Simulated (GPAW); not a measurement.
# CdS (Greenockite) (P6_3mc) in GPAW: single point with LDA

Aim: the single point of CdS (Greenockite) with LDA.

Everything below comes from runs of GPAW 26.7.0. Logs are shortened: lines on timing, memory, paths and dates and some standing lists are left out, and cuts for length are marked. The log counts tension as positive stress, the text compression.

**Measured values to compare with.**

From “Isotope dependence of band-gap energy”, 2008, arxiv:0807.2152, for a bulk crystal of CdS: band gap 2.5809 ± 0.0002 eV.

The results are compared with them further down.

## Step 1: Starting point

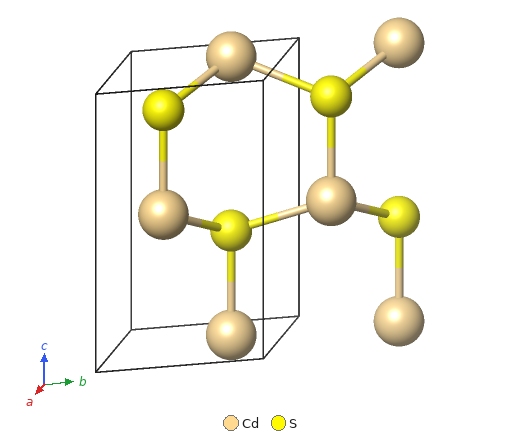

The structure, seen slightly off an axis (cadmium orange, sulfur yellow).

## Step 2: Single point, LDA

The input, run.py:

```python
from ase.dft.bandgap import bandgap
from ase.io import read, write
from ase.units import GPa
from gpaw import GPAW, PW

atoms = read('CdS.xyz')

calc = GPAW(mode=PW(500),
            xc='LDA',
            kpts={'size': (6, 6, 3), 'gamma': True},
            occupations={'name': 'fermi-dirac', 'width': 0.05},
            nbands=31,
            maxiter=120,
            txt='gpaw.txt')
atoms.calc = calc
energy = atoms.get_potential_energy()
forces = atoms.get_forces()
stress = atoms.get_stress()
calc.write('gs.gpw')
write('result.traj', atoms)
print(f'Energy: {energy:.6f} eV')
print('Forces (eV/A):')
print(forces.round(4))
print('Stress (GPa):', (stress / GPa).round(3))
print('Fermi level:', round(calc.get_fermi_level(), 4), 'eV')
print(f'Gap: {bandgap(calc)[0]:.4f} eV, direct: {bandgap(calc, direct=True)[0]:.4f} eV')
```

The input, CdS.xyz:

```xyz
4
Lattice="4.1500000000 0.0000000000 0.0000000000 -2.0750000000 3.5940054257 0.0000000000 0.0000000000 0.0000000000 6.7370000000" Properties=species:S:1:pos:R:3 pbc="T T T"
Cd     2.0750000002      1.1980018084      3.3685000000
Cd    -0.0000000002      2.3960036173      0.0000000000
S      2.0750000002      1.1980018084      5.8948750000
S     -0.0000000002      2.3960036173      2.5263750000
```

Potentials or basis: the program's PAW data sets (release 1.2.1) made for this functional, pw.

Run with:

```sh
OMP_NUM_THREADS=1 python run.py
```

gpaw.txt:

```text
__  _  _
 | _ |_)|_||  |
 |__||  | ||/\| - 26.7.0

Input parameters:
  mode=PW(ecut=500.0),
  kpts=MonkhorstPack(size=(6, 6, 3), gamma=True),
  maxiter=120,
  nbands=31,
  occupations=Occupations(name='fermi-dirac', width=0.05),
  xc=XC(name='LDA')

Diagonalizing LCAO Hamiltonian
Converting LCAO to pw mode

            S

            Cd
        S

        Cd

Atoms  # Å, Bohr magnetons
|   | symbol |         x |        y |        z |    initial magnetic moments |
|---|--------|-----------|----------|----------|-----------------------------|
| 0 |     Cd |  2.075000 | 1.198002 | 3.368500 | ( 0.0000,  0.0000,  0.0000) |
| 1 |     Cd | -0.000000 | 2.396004 | 0.000000 | ( 0.0000,  0.0000,  0.0000) |
| 2 |      S |  2.075000 | 1.198002 | 5.894875 | ( 0.0000,  0.0000,  0.0000) |
| 3 |      S | -0.000000 | 2.396004 | 2.526375 | ( 0.0000,  0.0000,  0.0000) |

Unit cell  # Å
| periodic |         x |        y |        z |  lengths |     angles |
|----------|-----------|----------|----------|----------|------------|
|      yes |  4.150000 | 0.000000 | 0.000000 | 4.150000 |  90.000000 |
|      yes | -2.075000 | 3.594005 | 0.000000 | 4.150000 |  90.000000 |
|      yes |  0.000000 | 0.000000 | 6.737000 | 6.737000 | 120.000000 |

Number of symmetries: 6
Symmetry operations  # r_c * U_cc + t_c -> r_c
|   | kind |            matrix            |
|---|------|------------------------------|
| 0 |  σ   |  1, 1, 0,  0,-1, 0,  0, 0, 1 |
| 1 |  E   |  1, 0, 0,  0, 1, 0,  0, 0, 1 |
| 2 |  C3  |  0, 1, 0, -1,-1, 0,  0, 0, 1 |
| 3 |  σ   |  0,-1, 0, -1, 0, 0,  0, 0, 1 |
| 4 |  σ   | -1, 0, 0,  1, 1, 0,  0, 0, 1 |
| 5 |  C3  | -1,-1, 0,  1, 0, 0,  0, 0, 1 |

BZ-sampling:
  Number of BZ points: 108
  Number of IBZ points: 17

  Monkhorst-Pack size: [6, 6, 3]
  Monkhorst-Pack shift: [0.08333333333333333, 0.08333333333333333, 0.0]

K-points  # in reciprocal-cell coordinates
|     |                                coordinates |     weight |
|-----|--------------------------------------------|------------|
|   0 | (  0.00000000,   0.00000000,   0.00000000) | 0.00925926 |
|   1 | (  0.00000000,   0.00000000,   0.33333333) | 0.01851852 |
|   2 | (  0.16666667,   0.00000000,  -0.33333333) | 0.05555556 |
|   3 | (  0.16666667,   0.00000000,   0.00000000) | 0.05555556 |
|   4 | (  0.16666667,   0.00000000,   0.33333333) | 0.05555556 |
|   5 | (  0.33333333,  -0.16666667,   0.00000000) | 0.05555556 |
|   6 | (  0.33333333,  -0.16666667,   0.33333333) | 0.11111111 |
|   7 | (  0.33333333,   0.00000000,  -0.33333333) | 0.05555556 |
|   8 | (  0.33333333,   0.00000000,   0.00000000) | 0.05555556 |
|   9 | (  0.33333333,   0.00000000,   0.33333333) | 0.05555556 |
| ... |                                            |            |
|  16 | (  0.50000000,   0.50000000,   0.33333333) | 0.05555556 |

Plane wave coefficients: 2563
Cutoff: 500.0 eV

Spin-components: 1 (collinear spins)
Bands:           31
Projectors:      22
Spin-degeneracy: 2
Datatype:        complex128

Parallelization:
  kpt:    1
  domain: 1
  band:   1

Density:
  Valence electrons: 36.0
  Components: 1
  Grid points: [24 24 35]
  Charge: 0.0  # |e|

Potential:
  Grid points: [24 24 35]

species:
  Cd:
    name:    Cadmium
    Z:       48.0
    valence: 12
    core:    36
    charge:  0.0  # [|e|]
    compensation charges:
      type: gauss
      rc: 0.38  # [Å]
      lmax: 2
    cutoffs:
      filter: 2.12  # [Å]
      core: 2.62  # [Å]
    projectors
    | kind |    occ | energy [eV] | rcut [Å] |
    |------|--------|-------------|----------|
    |   5s |  2.000 |      -5.950 |    1.191 |
    |   5p |  0.000 |      -1.328 |    1.228 |
    |   4d | 10.000 |     -11.904 |    1.164 |
    |    s |        |      21.261 |    1.191 |
    |    p |        |      25.883 |    1.228 |
    |    d |        |      15.307 |    1.164 |

    Using partial waves for Cd as LCAO basis

  S:
    name:    Sulfur
    Z:       16.0
    valence: 6
    core:    10
    charge:  0.0  # [|e|]
    compensation charges:
      type: gauss
      rc: 0.24  # [Å]
      lmax: 2
    cutoffs:
      filter: 1.77  # [Å]
      core: 1.66  # [Å]
    projectors
    | kind |    occ | energy [eV] | rcut [Å] |
    |------|--------|-------------|----------|
    |   3s |  2.000 |     -17.278 |    0.974 |
    |   3p |  4.000 |      -7.106 |    0.979 |
    |    s |        |       9.933 |    0.974 |
    |    p |        |      20.105 |    0.979 |
    |    d |        |       0.000 |    0.900 |

    Using partial waves for S as LCAO basis

Reference energy: -325721.101191  # eV

eigensolver:
  PPCG
  Converge bands: occupied
  niter=2

density mixing:
  MSR1-Mixer
  Pratt-step length: 0.05
  Maximum mixing coefficient: 0.75
  Old densities: 10
  SVD Regularization: 0.005
  Good broyden scale: 1.0
  Trust region scale: 1.0
  Backstep threshold: 4.0
  History deletion threshold: 6.0
  Fourier metric: weight=20.0, sigma=0.015

occupation numbers:
  Fermi-Dirac:
    width: 0.0500  # eV

poisson solver:
  ecut: 4000.0  # eV

xc functional:
  name: None

convergence criteria:
- Maximum [total energy] change in last 3 cyles: 0.0005 eV / valence electron
- Maximum integral of absolute [dens]ity change: 0.0001 electrons / valence electron
- Maximum integral of absolute [eigenst]ate change: 4e-08 eV^2 / valence electron
maximum number of iterations: 120

SCF iterations
|iter     | |      energy | eigst |  dens |
|---------|-|-------------|-------|-------|
|iter:   1| |  -16.135972 | -0.41 |       |
|iter:   2| |  -15.930039 | -2.10 | -1.15 |
|iter:   3| |  -15.194516 | -1.43 | -1.19 |
|iter:   4| |  -15.178908 | -3.35 | -1.73 |
|iter:   5| |  -15.175771 | -3.67 | -2.19 |
|iter:   6| |  -15.175754c| -5.19 | -2.91 |
|iter:   7| |  -15.175758c| -6.43 | -3.55 |
|iter:   8| |  -15.175758c| -7.19 | -4.27c|
|iter:   9| |  -15.175758c| -7.96c| -4.90c|

Converged in 9 steps
Energy contributions relative to reference atoms: (reference = -325721.101191)

Energy contributions:
  Kinetic:          26.972466
  Coulomb:         -24.691407
  Zero:              0.191816
  External:          0.000000
  Xc:              -17.648631
  Entropy:          -0.000004
  Spinorbit:         0.000000
  ----------------------------
  Free energy:     -15.175760
  Extrapolated:    -15.175758

dipole moment: (-0.000007, -0.000018, -19.088118)  # |e|*Ang

Fermi level: 3.662
Eigenvalues  # (at kpt = [0.000, 0.000, 0.000])
| band index |      eig [eV] | occ [0-2] |
|------------|---------------|-----------|
|          0 |        -9.124 |     2.000 |
|        ... |               |           |
|         10 |        -3.960 |     2.000 |
|         11 |        -3.625 |     2.000 |
|         12 |        -1.275 |     2.000 |
|         13 |         2.408 |     2.000 |
|         14 |         2.408 |     2.000 |
|         15 |         3.143 |     2.000 |
[... 8 lines left out ...]
|         24 |        10.551 |     0.000 |
|         25 |        10.591 |     0.000 |
|        ... |               |           |
|         30 |        14.747 |     0.000 |

Gap: 0.894 eV
Transition (v -> c):
  (s=0, k=0, n=17, [0.00, 0.00, 0.00]) -> (s=0, k=0, n=18, [0.00, 0.00, 0.00])
No difference between direct/indirect transitions

Forces  # eV/Ang
|       x |        y |        z |
|---------|----------|----------|
| 0.00000 |  0.00000 | -0.05962 |  # Cd   0
| 0.00000 | -0.00000 | -0.06005 |  # Cd   1
| 0.00000 |  0.00000 |  0.05950 |  # S    2
| 0.00000 |  0.00000 |  0.05993 |  # S    3

Stress tensor  # eV/Ang^3
|         x |         y |         z |
|-----------|-----------|-----------|
|  0.023853 | -0.000000 | -0.000000 |
| -0.000000 |  0.023853 |  0.000000 |
| -0.000000 |  0.000000 |  0.020269 |

# Writing to gs.gpw (mode='')
```

Run time: 58 s. Hardware: 1 thread of Intel Xeon at 2.50GHz (Skylake/Cascade Lake), shared host; peak memory 0.18 GiB.

What came out:

| Quantity | Value |
| --- | --- |
| Free energy | -15.1758 eV |
| Pressure | -3.6 GPa |
| Largest force | 0.060 eV/Å |
| Band gap on the k mesh | 0.89 eV, direct |

Forces in eV/Å, atoms in the order of the input:
```
Cd   0.000  0.000 -0.060
Cd   0.000  0.000 -0.060
S    0.000  0.000  0.059
S    0.000  0.000  0.060
```

Stress tensor (GPa, compression positive):
```
-3.82  0.00  0.00
 0.00 -3.82  0.00
 0.00  0.00 -3.25
```

Levels at points of the mesh, in eV from the valence-band top:
```csv
k point,band 14,band 15,band 16,band 17,band 18,band 19,band 20,band 21,band 22,band 23
"(0.00, 0.00, 0.00)",-0.78,-0.78,-0.05,0.00,0.00,0.89,2.52,6.23,6.23,6.56
"(0.50, 0.50, 0.00)",-3.58,-2.70,-1.91,-1.34,-0.75,3.47,3.64,4.89,6.14,6.79
```

Caveat: the cutoff is short for stress and forces, so pressures can be off by a GPa or more.

## Step 3: How close it comes

Step 2. Against the measured gap of CdS, 2.5809 eV (quoted in “Isotope dependence of band-gap energy”, 2008, arxiv:0807.2152), the calculated 0.89 eV is off by -1.69 eV. Spin-orbit coupling on Cd is left out. The value is that of LDA, without temperature or zero-point motion. Semilocal functionals fall short of measured gaps as a rule.
